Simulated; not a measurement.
## What a change does: band-structure calculation on TiO

System: TiO (P-62m, 6 atoms in the cell).
Method of run A: DFT PBE, scalar-relativistic, plane waves, PAW, no spin polarisation.

The structure comes from a database or a generator, so it may or may not be a known phase. Text and figures count atoms from 1; the logs count them from 0 in places.

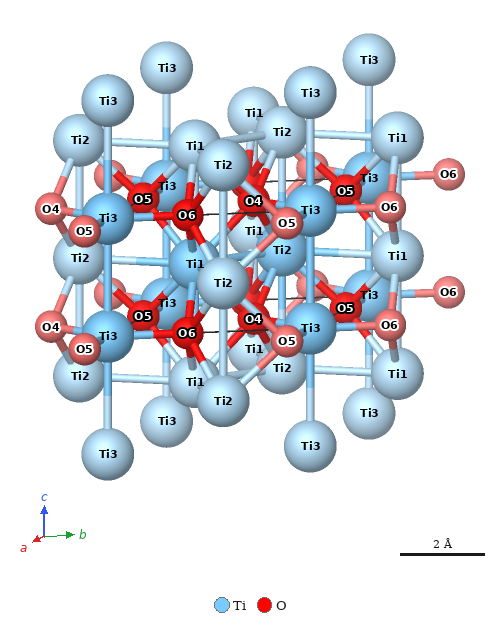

Figure 1. The input geometry (ball-and-stick view of the cell of the calculation, seen slightly off an axis; neighbours outside the cell are drawn fainter; atoms are numbered from 1 in the order of the input).

### Input, run A
```yaml
crystal:
  lattice:
    - [5.0157939165, 0.0, 0.0]
    - [-2.5078969583, 4.3438049519, 0.0]
    - [0.0, 0.0, 2.8761797799]
  atoms:
    - { symbol: Ti, position: [0.6666666667, 0.3333333333, 0.5] }
    - { symbol: Ti, position: [0.3333333333, 0.6666666667, 0.5] }
    - { symbol: Ti, position: [0.0, 0.0, 0.0] }
    - { symbol: O, position: [0.6064925373, 0.6064925373, 0.0] }
    - { symbol: O, position: [0.3935074627, 0.0, 0.0] }
    - { symbol: O, position: [0.0, 0.3935074627, 0.0] }
basis:
  ecutwfc: 420
kpoints:
  mp_grid: { grid: [12, 12, 14] }
  band_path:
    path:
      - [[0.0, 0.0, 0.0], [0.5, 0.0, 0.0], [0.33333333, 0.33333333, 0.0], [0.0, 0.0, 0.0], [0.0, 0.0, 0.5], [0.5, 0.0, 0.5], [0.33333333, 0.33333333, 0.5], [0.0, 0.0, 0.5]]
      - [[0.5, 0.0, 0.5], [0.5, 0.0, 0.0]]
      - [[0.33333333, 0.33333333, 0.5], [0.33333333, 0.33333333, 0.0]]
    npoints: 14
hamiltonian:
  xc: pbe
scf:
  occupations: { method: gaussian, width: 0.1 }
  n_extra_bands: 15
output:
  forces: true
  stress: true
  eigenvalues: true
  populations: true
  dos: { projected: true, de: 0.02, nscf_kmesh: { grid: [15, 15, 17] } }
  bader: true
  write_density: true
  write_potential: true
  elf: true
  volumetric_format: npy
```

Launched with:
```bash
dft run input.yaml --threads 1 --pin off --max-ram 2560MiB --backend cpu --events-out ev --progress --plain --runs-dir out
```

Hardware: 1 thread of Intel Xeon (Sapphire Rapids), 32 GiB of memory available, shared host.

### Output, shortened to warnings, some set-up lines, iterations and results (run A)
```
Basis set: ecut = 420 eV, 1263 PW (Γ), exchange–correlation on 72×72×40 points (8 copies of the dense FFT grid, shifted against one another)
Symmetry: 12 space group operations
k-points: 152 of 2016 (time reversal used)
Initial density: superposition of atomic densities (neutral atoms: chi_scale 0, normalization atom), corrected by the library's trained network
[...]
SCF iter   1: F=—  HF=-9209.257477 eV  |F-HF|=—  |Δ(HF+E_count)|=         —  Δρ=8.78e-3  dr2=3.92e-2  ethr=1.77e-3  ⟨swp⟩=5.7  Hψ=23886  notcnv=0  defer=4
SCF iter   2: F=—  HF=-9209.258126 eV  |F-HF|=—  |Δ(HF+E_count)|=   6.48e-4  Δρ=5.19e-3  dr2=1.63e-2  ethr=7.26e-5  ⟨swp⟩=1.0  Hψ=7600  notcnv=0  defer=4
SCF iter   3: F=—  HF=-9209.258150 eV  |F-HF|=—  |Δ(HF+E_count)|=   2.46e-5  Δρ=7.50e-4  dr2=4.74e-4  ethr=3.02e-5  ⟨swp⟩=2.1  Hψ=6968  notcnv=0  defer=4
SCF iter   4: F=—  HF=-9209.258131 eV  |F-HF|=—  |Δ(HF+E_count)|=   1.93e-5  Δρ=1.72e-4  dr2=1.91e-5  ethr=8.78e-7  ⟨swp⟩=2.5  Hψ=7649  notcnv=0  defer=4
SCF iter   5: F=—  HF=-9209.258054 eV  |F-HF|=—  |Δ(HF+E_count)|=   7.72e-5  Δρ=5.31e-5  dr2=1.79e-6  ethr=3.53e-8  ⟨swp⟩=2.0  Hψ=8689  notcnv=0  defer=7
SCF iter   6: F=—  HF=-9209.258054 eV  |F-HF|=—  |Δ(HF+E_count)|=   3.91e-8  Δρ=1.51e-5  dr2=1.57e-7  ethr=3.32e-9  ⟨swp⟩=2.0  Hψ=7758  notcnv=0  defer=11
SCF iter   7: F=-9209.258054 eV  HF=-9209.258054 eV  |F-HF|=1.90e-9  |Δ(HF+E_count)|=   7.99e-9  Δρ=3.44e-6  dr2=9.10e-9  ethr=1.85e-10  ⟨swp⟩=10.7  Hψ=32412  notcnv=0
SCF 1 converged in 7 iterations: F = -9209.258054 eV  dr2 = 9.10e-9
NSCF: frozen V_eff on 129 k-points
NSCF: frozen V_eff on 243 k-points
SCF converged after 7 iterations
Free energy (F): -9209.258054 eV
Harris-Foulkes:  -9209.258054 eV  (|F-HF|=1.90e-9)
Internal energy: -9209.255013 eV  (E = F + TS)
E sigma→0 (E₀):  -9209.256533 eV
Entropy (-TS):   -0.003041 eV (-0.507 meV/atom)
Fermi energy:    15.829419 eV
--- Per-component energies (eV) ---
  E_band       = -375.350276
  E_kinetic    = 1351.682078
  E_local      = -3033.736196  (includes V_loc(G=0)·N_el)
  E_nonlocal   = 166.092609
  E_hartree    = 1206.675346
  E_xc         = -517.578086
  E_vxc        = -653.811251  (∫ρ·V_xc dr)
  E_paw        = -3616.887353  (= ΣΔE_a)
  E_vpaw       = -618.935195  (= ΣTr[D̂ρ^β])
  E_aug_tail   = 0.007649  (compensation charges beyond the density's cutoff)
  E_ewald      = -4765.511060
  E_smearing   = -0.003041  (= −TS)
  E_closure    = -0.000000  (closes the sum)
  Σ components = -9209.258054   (vs F -9209.258054, Δ=0.00e0)
--- Forces (eV/Å), atoms counted from 1 ---
  atom   1  Ti     0.00000000     0.00000000     0.00000000
  atom   2  Ti    -0.00000000    -0.00000000     0.00000000
  atom   3  Ti    -0.00000000     0.00000000     0.00000000
  atom   4  O     -0.00011306    -0.00019583     0.00000000
  atom   5  O      0.00022612     0.00000000     0.00000000
  atom   6  O     -0.00011306     0.00019583     0.00000000
  max |Σ_I F_I| component: 9.25e-17 eV/Å
--- Stress (GPa, compression-positive) ---
        0.004827      -0.000000       0.000000
       -0.000000       0.004827       0.000000
        0.000000       0.000000       0.001918
  P = ⅓ Tr σ = 0.0039 GPa (0.039 kbar)
--- Löwdin populations: 6 sites ---
  site symbol       q [e]
     0     Ti     11.1940
     1     Ti     11.1940
     2     Ti     11.3684
     3      O      6.6470
     4      O      6.6470
     5      O      6.6470
  spilling = 0.005601 (of n_electrons = 54.000000)
--- Bader charges: 6 sites ---
  site symbol  charge [e]  shift [e]
     0     Ti      1.4570     0.0000
     1     Ti      1.4569     0.0000
     2     Ti      1.1214     0.0017
     3      O     -1.3451     0.0006
     4      O     -1.3451     0.0006
     5      O     -1.3451     0.0006
  estimated error of the sums over rays = 6.8e-4 e
```

The input of run B differs as follows (lines with − go, lines with + come):
```diff
+  hubbard: { sites: [{ species: Ti, l: d, u_eff: 4.0 }] }
-  write_density: true
-  write_potential: true
-  elf: true
-  volumetric_format: npy
```

What does this change do to the results?

The total energies belong to different models, so their difference says nothing on which is more stable or more accurate. The pressure goes from 0.00 to 6.25 GPa. The largest force goes from 0.000 to 0.085 eV/Å. The SCF takes 11 iterations against 7. The two runs start from different initial densities, which also moves the count.

### Output, shortened to warnings, some set-up lines, iterations and results (run B)
```
Basis set: ecut = 420 eV, 1263 PW (Γ), exchange–correlation on 72×72×40 points (8 copies of the dense FFT grid, shifted against one another)
Symmetry: 12 space group operations
k-points: 152 of 2016 (time reversal used)
Initial density: superposition of atomic densities (chi_scale 0.1, normalization cell, long waves of neutral atoms under a Hubbard term (reshape's long-wave potential 0.02 eV rms, cloud 2.26 Å wide))
[...]
SCF iter   1: F=—  HF=-9197.518786 eV  |F-HF|=—  |Δ(HF+E_count)|=         —  Δρ=8.13e-2  dr2=7.69e0  ethr=3.10e-3  ⟨swp⟩=5.6  Hψ=21836  notcnv=0  defer=2
SCF iter   2: F=—  HF=-9197.604628 eV  |F-HF|=—  |Δ(HF+E_count)|=   8.58e-2  Δρ=5.39e-2  dr2=1.80e0  ethr=3.10e-3  ⟨swp⟩=2.0  Hψ=11555  notcnv=0  defer=1071
SCF iter   3: F=—  HF=-9197.609847 eV  |F-HF|=—  |Δ(HF+E_count)|=   5.22e-3  Δρ=2.23e-2  dr2=2.83e-1  ethr=3.10e-3  ⟨swp⟩=2.6  Hψ=8516  notcnv=0  defer=1064
SCF iter   4: F=—  HF=-9197.758059 eV  |F-HF|=—  |Δ(HF+E_count)|=   1.48e-1  Δρ=1.27e-2  dr2=9.18e-2  ethr=5.24e-4  ⟨swp⟩=2.4  Hψ=9826  notcnv=0  defer=1073
SCF iter   5: F=—  HF=-9197.749308 eV  |F-HF|=—  |Δ(HF+E_count)|=   8.75e-3  Δρ=4.43e-3  dr2=8.75e-3  ethr=1.70e-4  ⟨swp⟩=2.5  Hψ=10438  notcnv=0  defer=1095
SCF iter   6: F=—  HF=-9197.752744 eV  |F-HF|=—  |Δ(HF+E_count)|=   3.44e-3  Δρ=1.78e-3  dr2=2.09e-3  ethr=1.62e-5  ⟨swp⟩=2.0  Hψ=9738  notcnv=0  defer=1094
SCF iter   7: F=—  HF=-9197.752482 eV  |F-HF|=—  |Δ(HF+E_count)|=   2.62e-4  Δρ=5.07e-4  dr2=1.53e-4  ethr=3.87e-6  ⟨swp⟩=2.0  Hψ=7723  notcnv=0  defer=1094
SCF iter   8: F=—  HF=-9197.752475 eV  |F-HF|=—  |Δ(HF+E_count)|=   6.88e-6  Δρ=1.47e-4  dr2=1.05e-5  ethr=2.84e-7  ⟨swp⟩=2.0  Hψ=7063  notcnv=0  defer=1094
SCF iter   9: F=—  HF=-9197.752485 eV  |F-HF|=—  |Δ(HF+E_count)|=   9.32e-6  Δρ=5.09e-5  dr2=1.89e-6  ethr=1.94e-8  ⟨swp⟩=2.2  Hψ=9960  notcnv=0  defer=1100
SCF iter  10: F=—  HF=-9197.752485 eV  |F-HF|=—  |Δ(HF+E_count)|=   1.03e-7  Δρ=1.79e-5  dr2=2.87e-7  ethr=3.49e-9  ⟨swp⟩=2.0  Hψ=6984  notcnv=0  defer=1100
SCF iter  11: F=-9197.752485 eV  HF=-9197.752485 eV  |F-HF|=3.50e-8  |Δ(HF+E_count)|=   3.21e-9  Δρ=6.87e-6  dr2=4.31e-8  ethr=1.85e-10  ⟨swp⟩=8.5  Hψ=22780  notcnv=0
SCF 1 converged in 11 iterations: F = -9197.752485 eV  dr2 = 4.31e-8
NSCF: frozen V_eff on 129 k-points
NSCF: frozen V_eff on 243 k-points
SCF converged after 11 iterations
Free energy (F): -9197.752485 eV
Harris-Foulkes:  -9197.752485 eV  (|F-HF|=3.50e-8)
Internal energy: -9197.748802 eV  (E = F + TS)
E sigma→0 (E₀):  -9197.750643 eV
Entropy (-TS):   -0.003683 eV (-0.614 meV/atom)
Fermi energy:    16.181198 eV
--- Per-component energies (eV) ---
  E_band       = -371.537989
  E_kinetic    = 1352.325027
  E_local      = -3029.139674  (includes V_loc(G=0)·N_el)
  E_nonlocal   = 164.159415
  E_hartree    = 1203.257183
  E_xc         = -518.257684
  E_vxc        = -654.663540  (∫ρ·V_xc dr)
  E_hubbard    = 11.216045  (on-site DFT+U / exact-exchange correction)
  E_vhub       = 6.255586  (the Hubbard potential's part of the band-sum identity)
  E_paw        = -3615.805760  (= ΣΔE_a)
  E_vpaw       = -616.999667  (= ΣTr[D̂ρ^β])
  E_aug_tail   = 0.007706  (compensation charges beyond the density's cutoff)
  E_ewald      = -4765.511060
  E_smearing   = -0.003683  (= −TS)
  E_closure    = -0.000000  (closes the sum)
  Σ components = -9197.752485   (vs F -9197.752485, Δ=0.00e0)
--- Forces (eV/Å), atoms counted from 1 ---
  atom   1  Ti     0.00000000     0.00000000     0.00000000
  atom   2  Ti     0.00000000    -0.00000000     0.00000000
  atom   3  Ti    -0.00000000    -0.00000000     0.00000000
  atom   4  O      0.04270267     0.07396319     0.00000000
  atom   5  O     -0.08540533    -0.00000000     0.00000000
  atom   6  O      0.04270267    -0.07396319     0.00000000
  max |Σ_I F_I| component: 1.11e-16 eV/Å
--- Stress (GPa, compression-positive) ---
        6.009480       0.000000       0.000000
        0.000000       6.009480       0.000000
        0.000000       0.000000       6.733831
  P = ⅓ Tr σ = 6.2509 GPa (62.509 kbar)
Occupation matrices written to [file]
--- Löwdin populations: 6 sites ---
  site symbol       q [e]
     0     Ti     11.1217
     1     Ti     11.1217
     2     Ti     11.2842
     3      O      6.7157
     4      O      6.7157
     5      O      6.7157
  spilling = 0.006025 (of n_electrons = 54.000000)
--- Bader charges: 6 sites ---
  site symbol  charge [e]  shift [e]
     0     Ti      1.5109     0.0001
     1     Ti      1.5108     0.0001
     2     Ti      1.1919     0.0016
     3      O     -1.4046     0.0006
     4      O     -1.4045     0.0006
     5      O     -1.4045     0.0006
  estimated error of the sums over rays = 8.3e-4 e
```

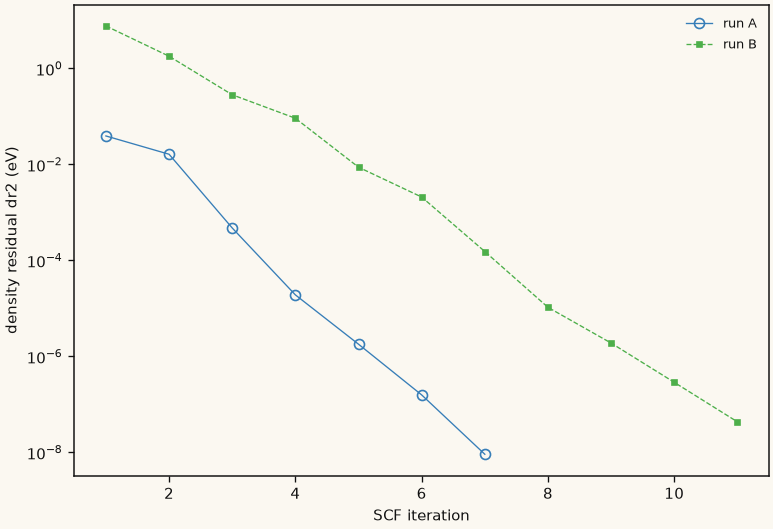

Figure 2. Convergence of the two runs: density residual dr2 against the SCF iteration. Run A takes 7 iterations in all, and run B takes 11.

### The two runs side by side

```tsv
quantity	run A	run B
outcome	converged	converged
free energy per atom (eV)	−1534.8763	−1532.9587
energy per atom, smearing taken to zero (eV)	−1534.8761	−1532.9584
gap on the mesh (eV)	0.00	0.00
pressure (GPa)	0.00	6.25
largest force (eV/Å)	0.000	0.085
SCF iterations	7	11
irreducible k-points	152	152
plane waves at Γ	1263	1263
wall time (shared host)	85 s	98 s
```

For run B: The cell is under a pressure of 6.3 GPa at this level, so it is not at its volume of zero pressure.
